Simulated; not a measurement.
SiO$_{2}$

```yaml
crystal:
  lattice:
    - [8.29141, 0.00000, 0.00000]
    - [0.00000, -8.79344, 0.00000]
    - [0.00000, 0.00000, -4.97737]
  atoms:
    - { symbol: Si, position: [0.93733, 0.33548, 0.99551] }
    - { symbol: Si, position: [0.93733, 0.83548, 0.49551] }
    - { symbol: Si, position: [0.43733, 0.66452, 0.99551] }
    - { symbol: Si, position: [0.43733, 0.16452, 0.49551] }
    - { symbol: Si, position: [0.56267, 0.33548, 0.99551] }
    - { symbol: Si, position: [0.56267, 0.83548, 0.49551] }
    - { symbol: Si, position: [0.06267, 0.66452, 0.99551] }
    - { symbol: Si, position: [0.06267, 0.16452, 0.49551] }
    - { symbol: O, position: [0.00000, 0.50000, 0.89689] }
    - { symbol: O, position: [0.00000, 0.00000, 0.39689] }
    - { symbol: O, position: [0.54209, 0.21611, 0.75241] }
    - { symbol: O, position: [0.54209, 0.71611, 0.25241] }
    - { symbol: O, position: [0.25000, 0.15716, 0.58029] }
    - { symbol: O, position: [0.25000, 0.65716, 0.08029] }
    - { symbol: O, position: [0.45791, 0.78389, 0.75241] }
    - { symbol: O, position: [0.45791, 0.28389, 0.25241] }
    - { symbol: O, position: [0.75000, 0.84284, 0.58029] }
    - { symbol: O, position: [0.75000, 0.34284, 0.08029] }
    - { symbol: O, position: [0.04209, 0.78389, 0.75241] }
    - { symbol: O, position: [0.04209, 0.28389, 0.25241] }
    - { symbol: O, position: [0.50000, 0.50000, 0.89689] }
    - { symbol: O, position: [0.50000, 0.00000, 0.39689] }
    - { symbol: O, position: [0.95791, 0.21611, 0.75241] }
    - { symbol: O, position: [0.95791, 0.71611, 0.25241] }
```

Space group Ama2; a structure from a database of computed crystals, not necessarily the ambient phase.

All numbers below come from DFT r2SCAN, scalar-relativistic, plane waves, PAW.

In a PAW calculation such maps are meaningful between the atoms, not at the nuclei.

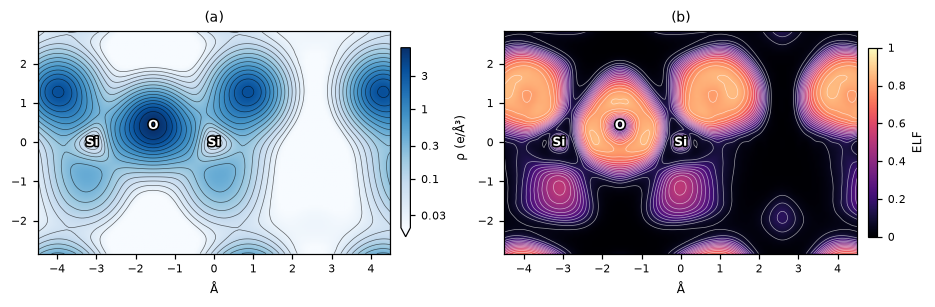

Figure 1. (a) valence electron density; (b) ELF on the (010) plane of the conventional cell.

> Read the bonding off the picture.

- The plane passes through Si and O nuclei.
- Atoms just off the plane (O, 0.5 Å away) can leave unmarked features too.
- Si–O (1.61 Å): ρ is about 1.3 e/Å³ halfway; the ELF peaks at about 0.85 between the atoms (a polar covalent bond).
- Between the atoms the lowest density in this plane is 0.004 e/Å³.
- The ELF also peaks beside O, away from the bonds: lone-pair regions.

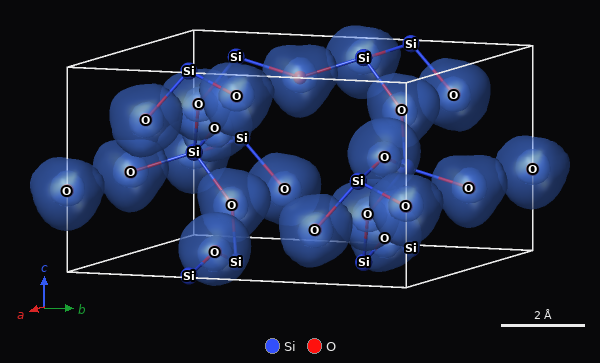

Figure 2. Isosurface of the electron localisation function at 0.75 (blue), seen slightly off an axis. Only the valence region is drawn (cores and ρ < 0.01 e/Å³ removed). Sticks mark near contacts.

> Describe the localisation domains.

The ELF exceeds this value in 16 regions on O in which the atom's valence shell and bonds are merged, counted in one cell of 24 atoms. Any copies at cell faces, edges or corners count once.

> Does the calculation give a band gap?

It is gapped, with a Kohn–Sham gap of 6.4 eV on the k-point mesh (the band edges may lie off the mesh, which would make the gap smaller).

A run of the r2SCAN cell relaxation behind this (12 atoms in its input) took 1.8 min (wall time) on 2 threads of Intel Xeon Platinum 8375C (Ice Lake), with a peak memory of 1 GiB. Command: `dft run input.yaml --threads 2 --pin off --max-ram 5120MiB --backend cpu --events-out ev --progress --plain --runs-dir out`. The host was shared, so the time is rough. The program was a development build.
